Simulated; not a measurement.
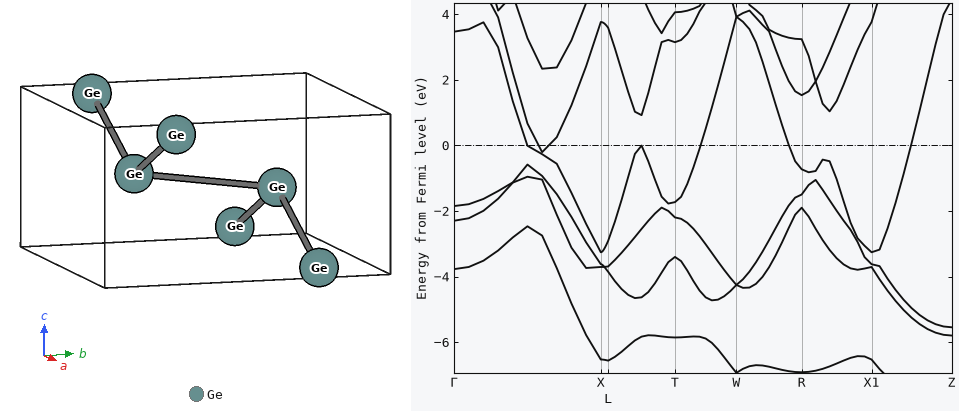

Band structure, beside the structure. Energies are counted from the Fermi level. The path runs straight from each named point to the next.

The material is Ge, space group Imma (No. 74), 2 atoms in the primitive cell; a = 3.91 Å, b = 3.91 Å, c = 3.91 Å, α = 100.77°, β = 94.74°, γ = 136.93°.

Level of theory: PBEsol, all-electron LAPW, no spin polarisation, no spin-orbit coupling, 8×8×8 k mesh, Fermi-Dirac smearing of 0.05 eV.

Q: Is there a gap at the Fermi level?

A: A metal: bands cross the Fermi level along this path.

Q: Which levels at R lie nearest to the Fermi level?

A: At R the nearest levels lie 0.73 eV below and 1.53 eV above the Fermi level.

The k mesh is thin for a metal, so its Fermi level is uncertain. This isn't the form of Ge at room conditions, which is diamond. Bands are joined in order of energy, so crossings between the computed points show as kinks or gaps. In reduced coordinates of the cell that was run, X is (0.323, 0.323, −0.323), L is (0.295, 0.352, −0.295), T is (0, 0.5, 0), W is (0.25, 0.25, 0.25), R is (0.5, 0, 0), X1 is (0.677, −0.323, 0.323) and Z is (0.5, −0.5, 0.5).

The PBEsol band structure behind this (2 atoms in its input) took 43 s of wall time on one thread of Intel Xeon at 2.5 GHz (Skylake/Cascade Lake), with a peak memory of 0.4 GiB. Command: `dft run input.yaml --threads 1 --pin off --max-ram 3072MiB --backend cpu --events-out ev --progress --plain --runs-dir out`. The host was shared, and the program was a development build.
